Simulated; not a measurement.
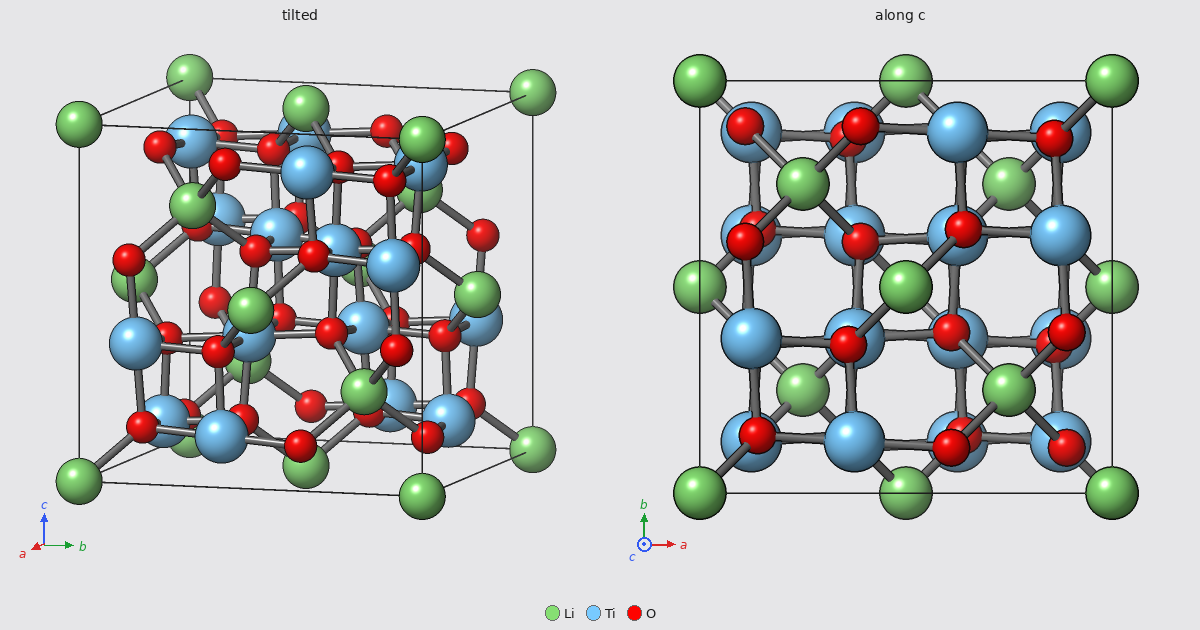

Crystal structure, ball-and-stick style, seen slightly off an axis and along the c axis. The wireframe shows the conventional unit cell.

Treated as bonds: Li–O up to 2.52 Å, O–Ti up to 2.52 Å (cut-off distances).

The composition is LiTi₂O₄.

**Which known structure type is this?**

Spinel.

**How many neighbours does Ti have, and of what kind?**

Six O in a distorted octahedral arrangement. Some metal-metal contacts may not be counted.

**How many neighbours does O have, and of what kind?**

Each O has three Ti and one Li in a distorted tetrahedral arrangement.

The geometry is that of a structure as deposited in the Crystallography Open Database, scaled to 102.9 % of the listed volume, without relaxation. It was run through an electronic-structure code as a DFT input.

Timing: the run behind this (14 atoms in its input) took 3.6 min (wall time) on one thread (processor not recorded). The program was a development build.
